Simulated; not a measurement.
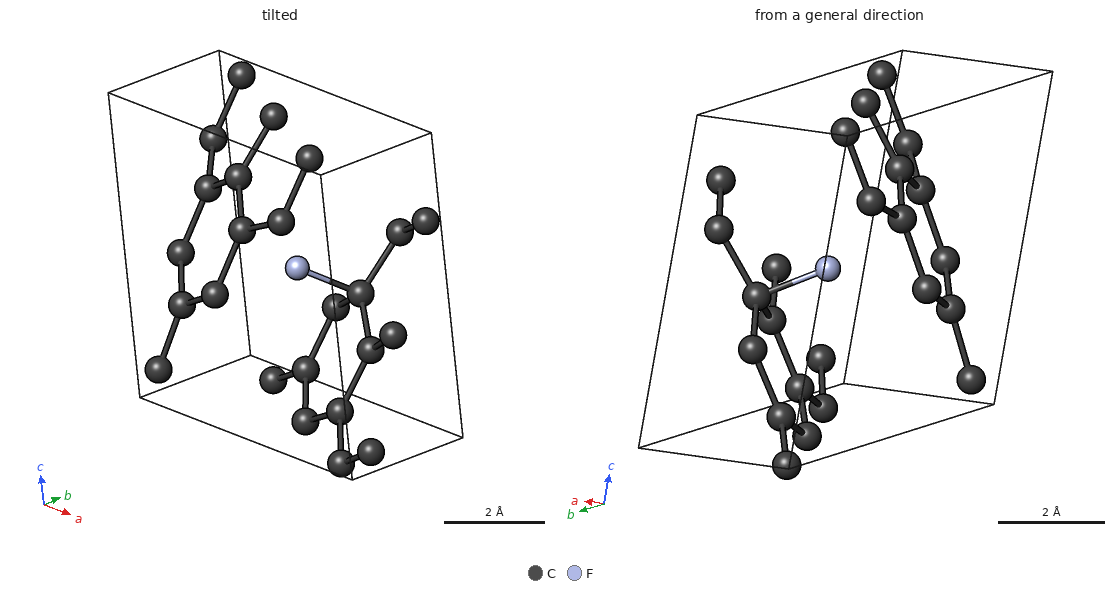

The crystal in a ball-and-stick representation, seen slightly off an axis and from a general direction. The parallelepiped is the supercell. The host is C, in a cell of 18 sites, and the cell is neutral.

### How does this supercell depart from the perfect host?

An interstitial fluorine atom. It is bonded to one C at about 1.5 Å.

Results below were computed with an electronic-structure code, DFT PBE+D3(BJ), scalar-relativistic, plane waves, PAW; the settings were cutoff 420 eV, a 4×4×4 k-point mesh, Gaussian smearing of 0.01 eV, collinear spins.

### Does the defect leave unpaired spin?

No net moment in this solution; with an odd number of electrons that comes from partly filled bands.

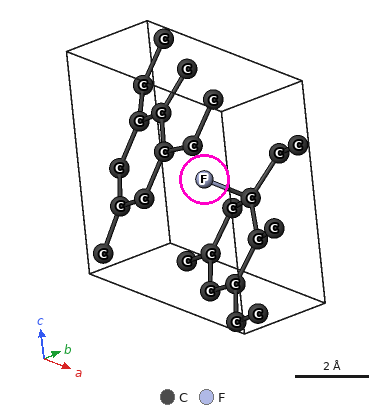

The same cell with a ring at the defect's site.

The atoms were relaxed in the host's cell with DFT PBE+D3(BJ), scalar-relativistic, plane waves, PAW.

Run time: the PBE+D3(BJ) relaxation behind this (19 atoms in its input) took 6.8 min on 4 threads of Intel Xeon Platinum 8259CL (Skylake/Cascade Lake), with a peak memory of 0.92 GiB. The machine was shared with other jobs. The program was a development build.
